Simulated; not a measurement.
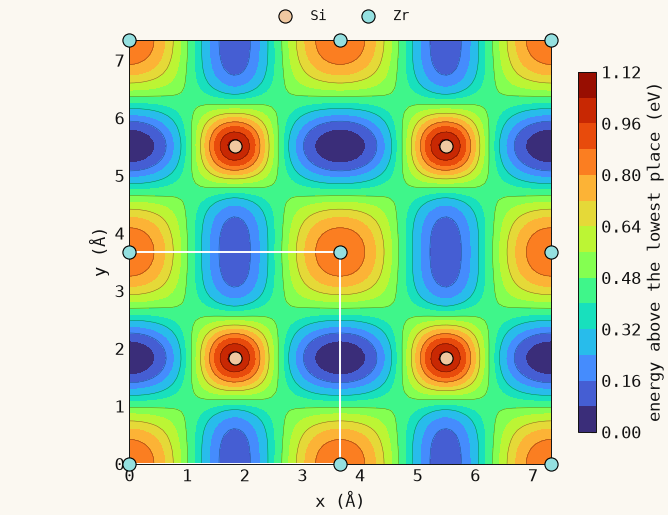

The plot gives the computed energy of the adatom over the surface cell, seen from above for H on a slab of content ZrSi₂. The map is interpolated from a 4×4 grid and repeated; circles mark the atoms within 1 Å of the top, the white lines the surface cell, whose origin is the highest atom.

Starting cell:
```xyz
12
Lattice="3.6568 0.0000 0.0000 0.0000 3.6743 0.0000 0.0000 0.0000 29.4531" Properties=species:S:1:pos:R:3 pbc="T T T"
Si    0.9142    1.8372    8.4999
Si    2.7426    0.0000    8.5066
Zr    2.7426    1.8372   10.6196
Si    0.9142    0.0000   11.3589
Si    2.7426    0.0000   12.9308
Zr    0.9142    1.8372   13.6701
Si    0.9142    0.0000   15.8031
Si    2.7426    1.8372   15.8007
Zr    2.7426    0.0000   17.9004
Si    0.9142    1.8372   18.7260
Si    2.7426    1.8372   20.3845
Zr    0.9142    0.0000   20.8216
```

How it was computed, with an electronic-structure code: energy and height of an adatom over a grid of places on the top face of the given rigid slab, only its height relaxed, places count in fractions of the surface's own cell from its highest atom, energies count from the lowest place, plane waves with PAW datasets, Γ-centred k mesh. Level: PBEsol, no spin polarisation.

- wave cutoff: 420 eV
- k mesh: 8×8×1
- occupations: Gaussian
- smearing width: 0.1 eV
- boundary: dipole corrected
- surface cell: (1, 1)

Where does the adatom sit lowest, and where highest?

The lowest grid place is (0, 0.5) in fractions of the surface cell, with the adatom 1.10 Å high; the highest is (0.5, 0.5), 1.07 eV above it, at a height of 1.22 Å.

How does the place on top of the highest atom compare?

On top of the highest surface atom it lies 0.88 eV above the lowest place.

What adsorption energy does the calculation give at the best place?

The adsorption energy at the lowest place is −2.77 eV, counted from the clean slab and the free adsorbate.

Keep in mind: xc potential rough in thin density.

Run times: 10 timed runs behind this (PBEsol relaxation; inputs of 12 to 13 atoms) took 1.8 to 3.3 min of wall time each (median 2.4 min), on 1 to 2 threads of Arm Neoverse V2 or Intel Xeon 6975P-C (Granite Rapids). Launch command of the longest: `dft run input.yaml --threads 2 --pin off --max-ram 5120MiB --backend cpu --events-out ev --progress --plain --runs-dir out`. The hosts were shared with other jobs. The program was a development build.
